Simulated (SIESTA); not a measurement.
**A series of single points on PbO**

System: PbO (4 atoms in the cell).
Method: Kohn-Sham DFT of a periodic cell, PBEsol, PseudoDojo 0.4 standard, converted to PSML, no spin polarisation (SIESTA 5.4.2).

The 7 runs differ only in the geometry, by an even scaling of the cell at fixed fractional positions. The structure derives from an entry of the Crystallography Open Database.

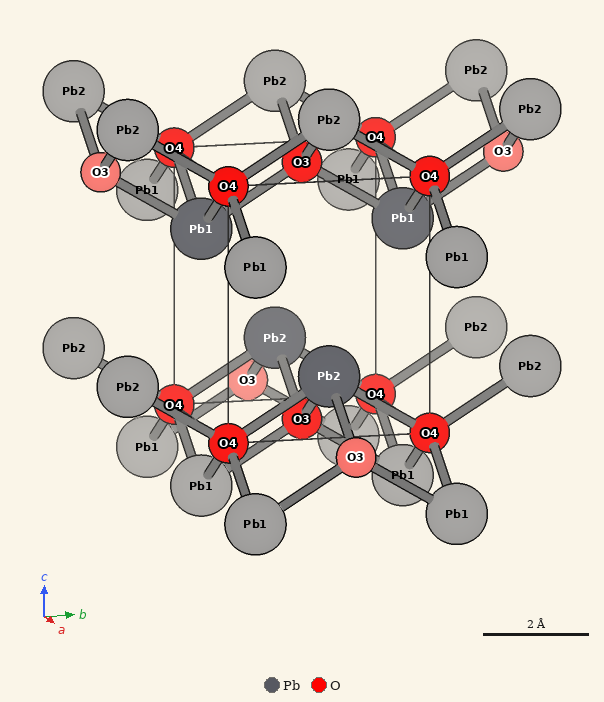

Figure 1. The structure of run 4 (ball-and-stick view of the cell of the calculation, seen slightly off an axis; neighbours outside the cell are drawn fainter; atoms are numbered from 1 in the order of the input). An atom can appear more than once, as a periodic image.

## Input of run 4
```
SystemName                      Litharge
SystemLabel                     PbO
NumberOfSpecies                 2
NumberOfAtoms                   4
%block ChemicalSpeciesLabel
  1  82 Pb
  2   8 O
%endblock ChemicalSpeciesLabel

LatticeConstant                 1.0 Ang
%block LatticeVectors
     3.9900000000     0.0000000000     0.0000000000
     0.0000000000     3.9900000000     0.0000000000
     0.0000000000     0.0000000000     5.0100000000
%endblock LatticeVectors
AtomicCoordinatesFormat         Fractional
%block AtomicCoordinatesAndAtomicSpecies
     0.5000000000     0.0000000000     0.7600000000  1  Pb
     0.0000000000     0.5000000000     0.2400000000  1  Pb
     0.5000000000     0.5000000000     0.0000000000  2  O
     0.0000000000     0.0000000000     0.0000000000  2  O
%endblock AtomicCoordinatesAndAtomicSpecies

%block kgrid.MonkhorstPack
    7   0   0  0.0
    0   7   0  0.0
    0   0   6  0.0
%endblock kgrid.MonkhorstPack
XC.Functional                   GGA
XC.Authors                      PBEsol
PAO.BasisSize                   DZP
PAO.EnergyShift                 0.003 Ry
Mesh.Cutoff                     800 Ry
OccupationFunction              FD
ElectronicTemperature           0.05 eV
MaxSCFIterations                120
SCF.MustConverge                false
SCF.Mixer.Method                Pulay
SCF.Mixer.Weight                0.25
SCF.Mixer.History               8
SCF.DM.Tolerance                5.0e-05
SCF.H.Tolerance                 1.0e-03 eV
WriteForces                     true
Charge.Mulliken                 end
%block PAO.Basis
  Pb 4
  n=6 0 2
    6.155 0.000
  n=6 1 2
    8.826 0.000
  n=5 2 2
    4.164 0.000
  n=6 2 1
    8.826
%endblock PAO.Basis
```

Command:
```bash
siesta PbO.fdf > PbO.out 2>&1
```

Run 2 differs from it as follows:
```diff
-     3.9900000000     0.0000000000     0.0000000000
-     0.0000000000     3.9900000000     0.0000000000
-     0.0000000000     0.0000000000     5.0100000000
+     3.9360744706     0.0000000000     0.0000000000
+     0.0000000000     3.9360744706     0.0000000000
+     0.0000000000     0.0000000000     4.9422889970
```

## Results, with one run withheld

| run | volume per atom (Å³) | free energy per atom, from the lowest run given (meV) | pressure (GPa) | gap on the mesh (eV) |
| --- | --- | --- | --- | --- |
| 1 | 18.744 | 40.27 | 8.60 | 1.21 |
| 2 | 19.142 | ? | ? | ? |
| 3 | 19.541 | 9.69 | 3.92 | 1.29 |
| 4 | 19.940 | 2.51 | 1.89 | 1.32 |
| 5 | 20.339 | 0.00 | 0.18 | 1.35 |
| 6 | 20.738 | 1.49 | −1.37 | 1.38 |
| 7 | 21.136 | 6.71 | −2.80 | 1.40 |

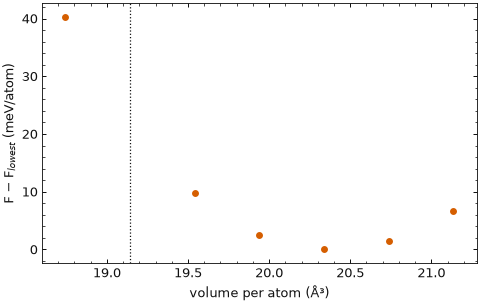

Figure 2. Free energy per atom of the runs given; the dotted line marks run 2.

Estimate the energy of run 2 from the others.

A cubic polynomial in V^(−2/3) (the Birch–Murnaghan form), fitted to the 6 runs given, misses them by at most 0.03 meV per atom. With x = V^(−2/3) − 0.13551 Å⁻², it reads F = 1.4065 + 1977.7 x + 6.7344e+05 x² + 2.6367e+06 x³ (meV per atom). At run 2 it gives 22.07 meV per atom, and the run itself gives 22.09. The slope of the fit gives a pressure −dF/dV of 6.10 GPa there, and the run prints 6.08 GPa. The fit has its minimum at 20.380 Å³ per atom, where V d²F/dV² gives 83.1 GPa. Cell shape and fractional positions are held, so this is the stiffness under even scaling; the relaxed bulk modulus wasn't computed and can be far lower in a crystal of layers, chains or molecules like this one. The gap on the mesh goes, without turning, from 1.21 eV in run 1 to 1.40 eV in run 7; run 2 has 1.25 eV. These are gaps of this functional on this mesh, which can miss the band edges; they aren't the measured gap.

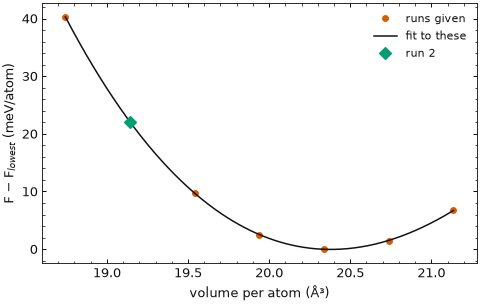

Figure 3. The fit and the withheld run.

## Some lines of the output (run 2)
```
[...]
outcell: Cell volume (Ang**3)        :     76.5693
stepf: Fermi-Dirac step function
siesta: Etot    =     -4712.165711
siesta: FreeEng =     -4712.165711
        iscf     Eharris(eV)        E_KS(eV)     FreeEng(eV)     dDmax    Ef(eV) dHmax(eV)
siesta: E_KS(eV) =            -4720.1972
siesta: E_KS - E_eggbox =     -4720.1972
siesta: Etot    =     -4720.197219
siesta: FreeEng =     -4720.197220
siesta:         Fermi =      -4.668864
siesta: Cell volume =         76.569313 Ang**3
    Orbital volume contribution        =           3.650688 eV
```

Notes: Points of doubt noted for this run: mulliken charges of long orbitals. Spin–orbit coupling is left out, which matters for Pb. With a small basis of atomic orbitals these values can differ much from converged plane-wave results.

Time and hardware: 7 timed runs behind this (PBEsol single point; inputs of 4 atoms) took 1.9 to 2.6 min of wall time each (median 2.3 min), on one thread of Intel Xeon Platinum 8488C (Sapphire Rapids). The hosts were shared with other jobs, which can slow a run.
